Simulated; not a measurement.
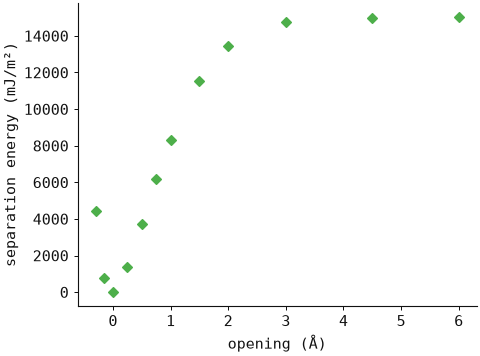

Plotted: separation energy against opening for BN, space group P6_3mc (No. 186).

The given structure:
```
CELL_PARAMETERS angstrom
-2.55394 0.00000 0.00000
-1.27697 -2.21178 0.00000
0.00000 0.00000 12.68056
ATOMIC_POSITIONS crystal
B 0.66667 0.66667 0.22904
B 0.66667 0.66667 0.56237
B 0.66667 0.66667 0.89571
B 0.33333 0.33333 0.06237
B 0.33333 0.33333 0.39571
B 0.33333 0.33333 0.72904
N 0.66667 0.66667 0.10423
N 0.66667 0.66667 0.43756
N 0.66667 0.66667 0.77089
N 0.33333 0.33333 0.93756
N 0.33333 0.33333 0.27089
N 0.33333 0.33333 0.60423
```

Method: rigid opening of a crystal across a plane by lengthening cell vector c along the normal, one cut a cell, unrelaxed, by plane-wave density functional theory with PAW datasets, free energies less that of the undisturbed cell; scalar-relativistic. Level: r2SCAN, no spin polarisation.

| setting | value |
| --- | --- |
| wave cutoff | 500 eV |
| k mesh | 10×10×2 |
| occupations | Gaussian |
| smearing width | 0.05 eV |
| k shift | (0, 0, 0) (mesh steps) |
| start | as given |
| height of the cut | 0 (fraction of cell vector c) |

From this curve and the settings, what does the calculation give for the traction and gap on the k mesh at the same points?

The traction goes from −391 GPa at opening −0.30 Å to 0 GPa at 6.00 Å, not monotonically, with a high of 100 GPa at 0.50 Å. The gap on the k mesh is closed at 4 of the 12 points and is largest, 5.953 eV, at 0.00 Å.

```
opening (Å)  traction (GPa)  gap on the k mesh (eV)
      -0.30            -391                   5.417
      -0.15            -124                   5.762
       0.00               5                   5.953
       0.25              85                   5.699
       0.50             100                   4.264
       0.75              93                   2.699
       1.00              79                   1.557
       1.50              50                   0.241
       2.00              27                   0.000
       3.00               5                   0.000
       4.50               0                   0.000
       6.00               0                   0.000
```

Note: gap closes along the scan on a mesh chosen for the insulator; no spin polarisation, a magnetic state may lie lower; reference crystal is not relaxed.

Run times: 12 of the runs behind this (r2SCAN single point; inputs of 12 atoms) took 3.4 to 24 s of wall time each (median 6.3 s), on 2 threads of Intel Xeon at 2.5 GHz (Skylake/Cascade Lake) or virtual AMD Turin (Zen 5). Launch command: `dft run input.yaml --threads 2 --pin off --max-ram 5120MiB --backend cpu --events-out ev --progress --plain --runs-dir out`. The hosts were shared, and the program was a development build.
